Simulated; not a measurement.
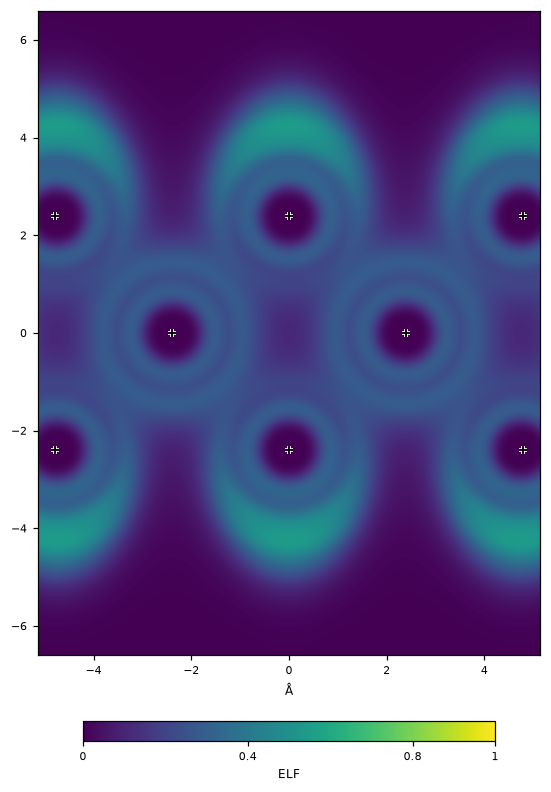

The electron localisation function on a plane through atoms (crosses mark nuclei in the plane).

Method: DFT PBE, scalar-relativistic, plane waves, PAW.

Candidates:
A. TiCd, a = 2.79 Å, b = 2.79 Å, c = 8.66 Å, α = 90.00°, β = 90.00°, γ = 90.00°. Space group P4/nmm; changed on purpose from its base cell (volume × 0.88, shape and atoms relaxed); computed pressure about 14 GPa in this cell; computed without spin polarisation.
B. La$_{2}$MgTiO$_{6}$, a = 5.58 Å, b = 5.65 Å, c = 9.68 Å, α = 90.00°, β = 125.11°, γ = 90.00°. Space group P2₁/c; computed without spin polarisation.
C. In (slab), a = 3.39 Å, b = 3.39 Å, c = 19.79 Å, α = 90.00°, β = 90.00°, γ = 90.12°. Computed without spin polarisation.

> Which system is this?

Candidate C: In on the (110) plane of the calculation cell, a cut from vacuum to vacuum, which holds In. In–In (3.39 Å): the ELF is about 0.25 at the midpoint; no shared electron pair shows on this line.

Wall-clock times: PBE single point (2 runs, 3 to 20 atoms), 16 to 45 s each on 1 to 8 threads of Intel Xeon Platinum 8259CL (Skylake/Cascade Lake); PBE fixed-volume relaxation (4 atoms), 65 s on one thread of AMD EPYC 7R13 (Zen 3). Each time covers all that its run computed. The hosts were shared, and the program was a development build.
